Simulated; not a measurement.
System: CaF₂, space group Fm-3m (No. 225).

The given structure:
```xyz
3
Lattice="0.0000 2.7313 2.7313 2.7313 0.0000 2.7313 2.7313 2.7313 0.0000" Properties=species:S:1:pos:R:3 pbc="T T T"
Ca    0.0000    0.0000    0.0000
F     1.3656    1.3656    1.3656
F     4.0969    4.0969    4.0969
```

How it was computed, with an electronic-structure code: one atom of a crystal moved over a plane, all else fixed, by plane-wave density functional theory with PAW datasets, free energies less that of the undisturbed cell. Level: r2SCAN, no spin polarisation.

- wave cutoff: 500 eV
- k mesh: 8×8×8
- occupations: Gaussian
- smearing width: 0.05 eV
- k shift: (0, 0, 0) (mesh steps)
- start: as given
- moved atom: 1
- direction 1: (0.7071, 0.7071, 0) (Cartesian unit vector)
- direction 2: (0, 0, 1) (Cartesian unit vector)

What does the calculation give for the map of the energy change over displacement d2 and displacement d1? The grid: displacement d2 −0.6, −0.3, 0, 0.3, 0.6 Å; displacement d1 −0.6, −0.3, 0, 0.3, 0.6 Å.

At the origin the energy is lower than all eight neighbouring grid points, so a minimum lies at or close to the given structure. The energy change is least, 0.00 eV/cell, at displacement d2 of 0 Å and displacement d1 of 0 Å, and largest, 4.74 eV/cell, at displacement d2 of −0.6 Å and displacement d1 of −0.6 Å (and at equivalent points).

Energy change (eV/cell); rows displacement d1 (Å), columns displacement d2 (Å):
|  | −0.6 | −0.3 | 0 | 0.3 | 0.6 |
| --- | --- | --- | --- | --- | --- |
| −0.6 | 4.74 | 2.14 | 1.27 | 2.14 | 4.74 |
| −0.3 | 1.56 | 0.56 | 0.24 | 0.56 | 1.56 |
| 0 | 0.86 | 0.21 | 0.00 | 0.21 | 0.86 |
| 0.3 | 1.56 | 0.56 | 0.24 | 0.56 | 1.56 |
| 0.6 | 4.74 | 2.14 | 1.27 | 2.14 | 4.74 |

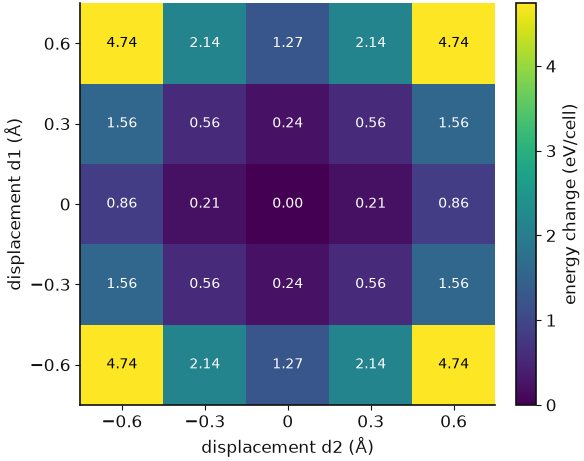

Limits of the calculation: reference crystal is not relaxed.

Timing: 9 of the runs behind this (r2SCAN single point; inputs of 3 atoms) needed 2.6 to 33 s of wall time each (median 17 s), on one thread of Arm Neoverse V2 or Intel Xeon at 2.5 GHz (Skylake/Cascade Lake). Launch command: `dft run input.yaml --threads 1 --pin off --max-ram 2560MiB --backend cpu --events-out ev --progress --plain --runs-dir out`. The hosts were shared, so the times are rough. The program was a development build.
